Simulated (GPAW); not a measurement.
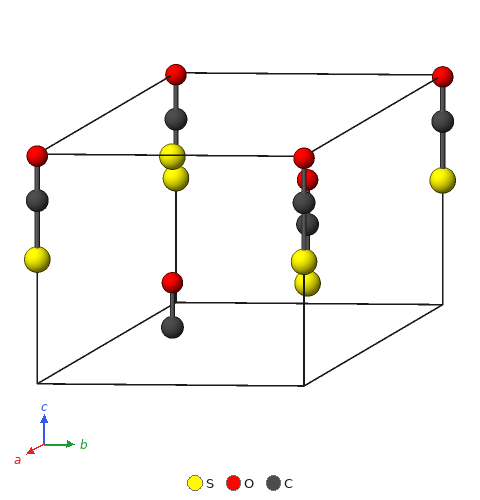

CSO, space group R3m:H (No. 160), a = 6.588 Å, b = 6.588 Å, c = 6.071 Å, α = 90.00°, β = 90.00°, γ = 120.00°

```csv
site,Wyckoff,x,y,z
S,3a,0.0000,0.0000,0.5410
O,3a,0.0000,0.0000,0.9915
C,3a,0.0000,0.0000,0.7977
```

Source: a cell listed in the Materials Project, as set up for an electronic-structure calculation.

### Compute the Voronoi cell of each site (no radii): faces and volume.

```tsv
site	faces above 1 % of the sphere	volume (Å³)	solid angle by neighbour (%)
S	17	30.22	C 48 O 44 S 8
O	11	27.74	C 52 S 44 O 4
C	8	18.10	O 52 S 48
```

Weighted by multiplicity the volumes add up to the cell volume, 228.2 Å³.

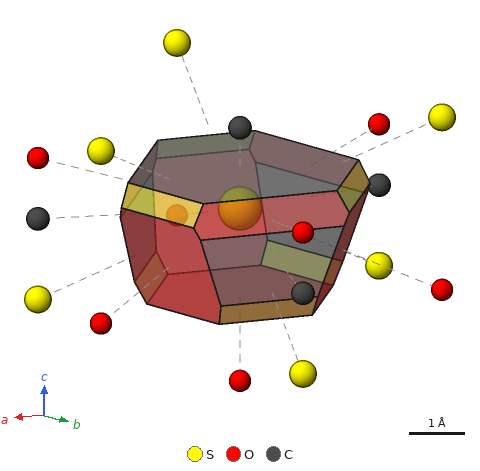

The computed Voronoi cell of S, with the neighbours that bound it.

A run of the PBE single point behind this (3 atoms in its input) took 29 s of wall time on one thread of Intel Xeon 6975P-C (Granite Rapids). The host was shared with other jobs.
